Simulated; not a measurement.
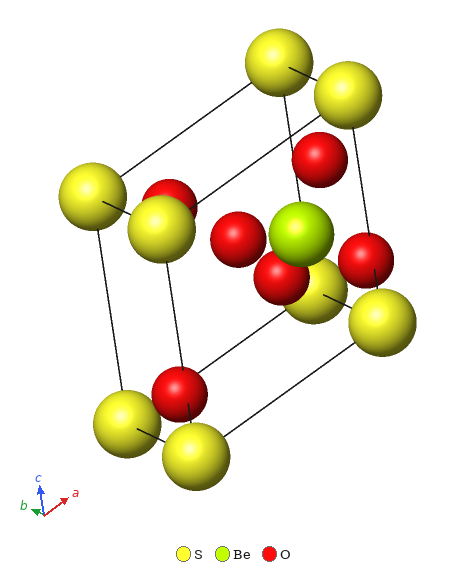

A spheres-only rendering, viewed slightly off an axis. The parallelepiped is the simulation cell.

```
CELL_PARAMETERS angstrom
0.00000 4.52513 0.00000
4.52513 0.00000 0.00000
2.26257 2.26257 -3.47699
ATOMIC_POSITIONS crystal
S 0.00000 0.00000 0.00000
Be 0.75000 0.25000 0.50000
O 0.36400 0.00200 0.74000
O 0.99800 0.10400 0.26000
O 0.89600 0.25800 0.74000
O 0.74200 0.63600 0.26000
```

Method used: DFT, PAW plane waves, PBE. It ran with an energy cutoff of 420 eV, k-points on a 7×7×7 grid, Fermi-Dirac smearing of 0.13 eV, no spin polarisation.

List the Bader charges.

Be +1.75 e; S +3.83 e; O -1.39 e.

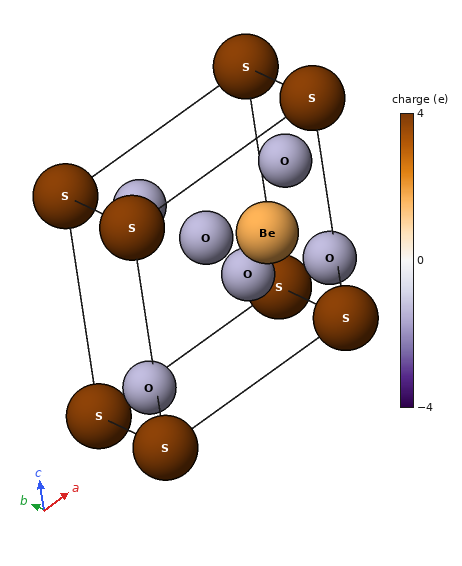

The atoms coloured by those charges.

What is drawn is a structure as deposited in the Crystallography Open Database, scaled to 102.4 % of the listed volume; it hasn't been relaxed. An electronic-structure calculation with the program was run on it.

At this level of theory the cell isn't at rest (force components up to 1.8 eV/Å), so its distances can differ from those at equilibrium, the more so the softer the solid.

Timing: the run behind this (6 atoms in its input) took 76 s on one thread (processor not recorded). The program was a development build.
